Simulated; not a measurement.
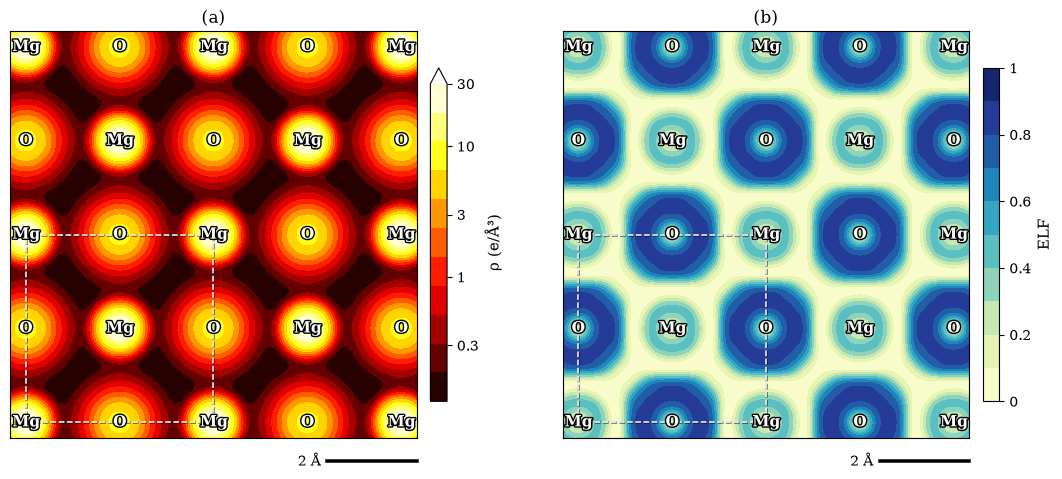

*MgO. (a) valence electron density; (b) ELF on the (010) plane of the conventional cell.*

Space group P4mm; changed on purpose from its base cell (atom 5 (O) moved +0.050 A towards its neighbour atom 1 (Mg) at 2.102 A); not relaxed (largest force 0.6 eV/Å).

Computed with DFT r2SCAN, scalar-relativistic, plane waves, PAW.

```
Mg O
1.0
     0.00000   -4.20422    0.00000
     0.00000    0.00000   -4.20422
     4.20422    0.00000    0.00000
Mg O
4 4
Direct
  0.00000 0.00000 0.00000
  0.50000 0.00000 0.50000
  0.00000 0.50000 0.50000
  0.50000 0.50000 0.00000
  0.00000 0.00000 0.48811
  0.50000 0.00000 0.00000
  0.00000 0.50000 0.00000
  0.50000 0.50000 0.50000
```

Q: Describe what can be read from this map.

A:
- Atoms in the plane: Mg and O.
- Mg–O (2.10 Å): ρ at the midpoint is about 0.34 e/Å³; the ELF peaks at about 0.85 in the valence shell of O, 0.7 Å from its nucleus, and is about 0.35 at the midpoint; a largely ionic contact.
- Between the atoms the lowest density in this plane is 0.11 e/Å³.

Q: Does the calculation make it a metal, or give it a gap?

A: It is gapped, with a Kohn–Sham gap of 5.7 eV on the k-point mesh (the band edges may lie off the mesh, which would make the gap smaller).

Timing: the r2SCAN single point behind this (8 atoms in its input) needed 32 s of wall time on one thread of Arm Neoverse V1, with a peak memory of 0.46 GiB. Command: `dft run input.yaml --threads 1 --pin off --max-ram 2560MiB --backend cpu --events-out ev --progress --plain --runs-dir out`. The host was shared, so the time is rough. The program was a development build.
